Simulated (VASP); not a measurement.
**Energy of Rb along an even scaling of the cell**

System: Rb (1 atom in the cell).
Method: Kohn-Sham DFT of a periodic cell, PBE, VASP PAW PBE potentials, recommended, no spin polarisation (VASP 6.6.1).

The 7 runs differ only in the geometry, by an even scaling of the cell at fixed fractional positions. The structure derives from a Materials Project entry.

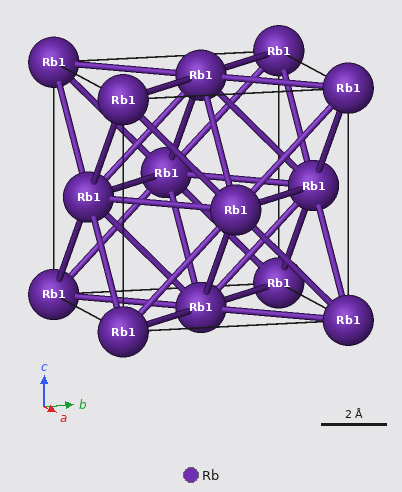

Figure 1. The structure of run 4 (ball-and-stick view of the cell 4 times as large as that of the calculation, set on its symmetry axes, seen at an oblique angle; atoms are numbered from 1 in the order of the input).

### INCAR of run 4
```
SYSTEM = Rb
PREC     = Accurate       ! precision mode
ENCUT    = 520            ! plane-wave cutoff, eV
EDIFF    = 1E-7           ! SCF threshold, eV
ISMEAR   = -1             ! smearing method
SIGMA    = 0.05           ! smearing width, eV
LREAL    = .False.        ! projectors in reciprocal space
LASPH    = .True.         ! aspherical terms in the spheres
NELM     = 60             ! most SCF steps
ALGO     = Normal         ! electronic algorithm
ISIF     = 2              ! what is computed and relaxed
LWAVE    = .False.        ! write WAVECAR
LCHARG   = .True.         ! write CHGCAR
GGA      = PE             ! functional
LELF     = .True.         ! ELF
LVHAR    = .True.       
NBANDS   = 10             ! bands
```

### KPOINTS of run 4
```
regular mesh
0
Gamma
  6 6 6
  0 0 0
```

### POSCAR of run 4
```
Rb
1.0
    0.0000000000      3.6398846700      3.6398846700
    3.6398846700      0.0000000000      3.6398846700
    3.6398846700      3.6398846700      0.0000000000
Rb
1
Direct
    0.0000000000      0.0000000000      0.0000000000
```

Command:
```bash
cat potpaw_PBE.64/Rb_sv/POTCAR > POTCAR
mpirun -np 1 vasp_std > vasp.out
```

Lattice vectors (Å) and fractional positions of run 4:
```
   0.000000    3.639885    3.639885
   3.639885    0.000000    3.639885
   3.639885    3.639885    0.000000
Rb  0.000000  0.000000  0.000000
```

Run 5 has the same physical settings and fractional positions; its lattice vectors (Å) are:
```
   0.000000    3.663991    3.663991
   3.663991    0.000000    3.663991
   3.663991    3.663991    0.000000
```

### Results, with one run withheld

```tsv
run	volume per atom (Å³)	free energy per atom, from the lowest run given (meV)	pressure (GPa)
1	90.661	0.14	0.04
2	92.590	0.00	−0.02
3	94.519	0.54	−0.07
4	96.448	1.69	−0.12
5	98.377	?	?
6	100.306	5.61	−0.20
7	102.235	8.26	−0.24
```

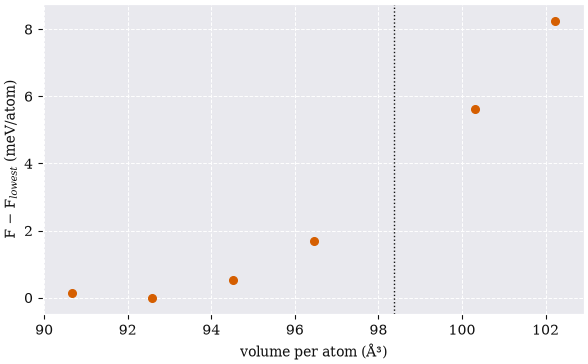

Figure 2. Free energy per atom of the runs given; the dotted line marks run 5.

Estimate the energy of run 5 from the others.

A cubic polynomial in V^(−2/3) (the Birch–Murnaghan form), fitted to the 6 runs given, misses them by under 0.01 meV per atom. With x = V^(−2/3) − 0.04770 Å⁻², it reads F = 1.3666 − 2046.5 x + 7.4726e+05 x² + 3.0926e+05 x³ (meV per atom). At run 5 it gives 3.40 meV per atom, and the run itself gives 3.40. The slope of the fit gives a pressure −dF/dV of −0.16 GPa there, and the run prints −0.16 GPa. The fit has its minimum at 92.003 Å³ per atom, where V d²F/dV² gives 2.79 GPa: the bulk modulus at this level, since symmetry fixes the shape and the positions.

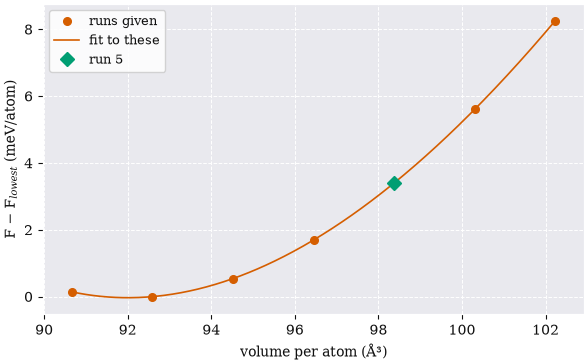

Figure 3. The fit and the withheld run.

### OSZICAR and lines of OUTCAR (run 5)
```
N       E                     dE             d eps       ncg     rms          rms(c)
DAV:   1     0.451164343648E+02    0.45116E+02   -0.34949E+03   320   0.662E+02
DAV:   2     0.216225297883E+01   -0.42954E+02   -0.42198E+02   368   0.124E+02
DAV:   3    -0.793770120859E+00   -0.29560E+01   -0.29489E+01   416   0.332E+01
DAV:   4    -0.925696108663E+00   -0.13193E+00   -0.13172E+00   474   0.587E+00
DAV:   5    -0.927142219127E+00   -0.14461E-02   -0.14460E-02   432   0.599E-01    0.113E+00
DAV:   6    -0.928011787844E+00   -0.86957E-03   -0.19353E-03   446   0.254E-01    0.675E-01
DAV:   7    -0.929037856314E+00   -0.10261E-02   -0.27150E-03   368   0.308E-01    0.434E-02
DAV:   8    -0.929157643465E+00   -0.11979E-03   -0.99777E-05   378   0.772E-02    0.241E-02
DAV:   9    -0.929172584210E+00   -0.14941E-04   -0.15407E-05   374   0.305E-02    0.555E-03
DAV:  10    -0.929172435584E+00    0.14863E-06   -0.36906E-06   448   0.107E-02    0.176E-03
DAV:  11    -0.929172489765E+00   -0.54181E-07   -0.20980E-07   402   0.284E-03
   1 F= -.92917249E+00 E0= -.92497045E+00  d E =-.840409E-02
[... from OUTCAR:]
  free energy    TOTEN  =        -0.92917249 eV
  energy without entropy =       -0.92076840  energy(sigma->0) =       -0.92497045
 E-fermi :  -0.2132     XC(G=0):  -5.2824     alpha+bet : -3.0288
  free  energy   TOTEN  =        -0.9291724898 eV
  energy  without entropy=       -0.9207684033  energy(sigma->0) =       -0.92497045
```

Wall times: PBE equation of state (6 runs), 23 to 25 s each; PBE single point, 26 s. They ran on one MPI rank of AMD EPYC 7R13 (Zen 3). This isn't a like-for-like benchmark. The hosts were shared with other jobs, which can slow a run.
